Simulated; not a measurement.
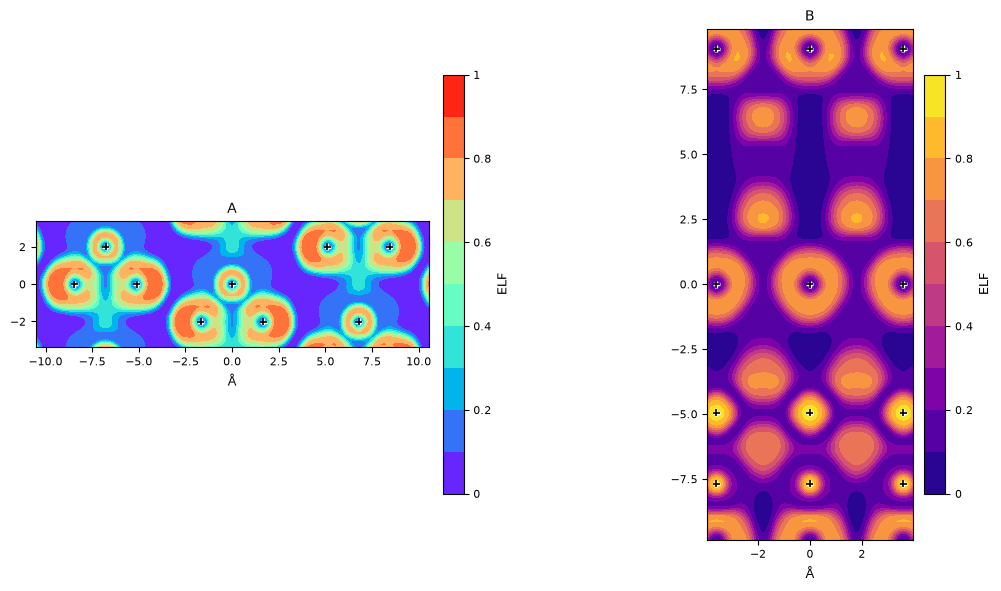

The ELF of 2 systems, each on a plane through atoms (crosses mark nuclei in the plane).

Level of theory: Kohn-Sham DFT of a periodic cell, PBEsol, built-in PAW.

System 1: CrCuSe$_{2}$, the (100) plane of the conventional cell. Space group R3m; not relaxed (largest force 0.8 eV/Å); computed pressure about 3 GPa in this cell; spin-polarised.

```xyz
12
Lattice="3.6010 0.0000 0.0000 -1.8005 3.1185 0.0000 0.0000 0.0000 18.9746" Properties=species:S:1:pos:R:3 pbc="T T T"
Se    0.0000    0.0000    4.9524
Se    1.8005    1.0395   11.2772
Se    0.0000    2.0790   17.6022
Se    1.8005    1.0395    1.3724
Se    0.0000    2.0790    7.6974
Se    0.0000    0.0000   14.0222
Cu    1.8005    1.0395    3.5925
Cu    0.0000    2.0790    9.9174
Cu    0.0000    0.0000   16.2422
Cr    0.0000    0.0000    0.0000
Cr    1.8005    1.0395    6.3248
Cr    0.0000    2.0790   12.6498
```

System 2: TaSe$_{2}$, the (110) plane of the conventional cell. Space group R3m; a structure from a database of computed crystals, not necessarily the ambient phase; not relaxed (largest force 0.4 eV/Å); computed pressure about −5 GPa in this cell.

> Which map belongs to which system?

Panel A is system 2, TaSe$_{2}$: the plane holds Ta and Se. Ta–Se (2.62 Å): the ELF is about 0.55 at the midpoint. Panel B is system 1, CrCuSe$_{2}$: the plane holds Se, Cu and Cr.

Of two timed runs behind this (PBEsol single point; inputs of 3 to 4 atoms), the shorter needed 10 s of wall time and the longer 53 s, on 2 threads of AMD EPYC 7R43 (Zen 3). Launch command: `dft run input.yaml --threads 2 --pin off --max-ram 5632MiB --backend cpu --events-out ev --progress --plain --runs-dir out`. The hosts were shared with other jobs. The program was a development build.
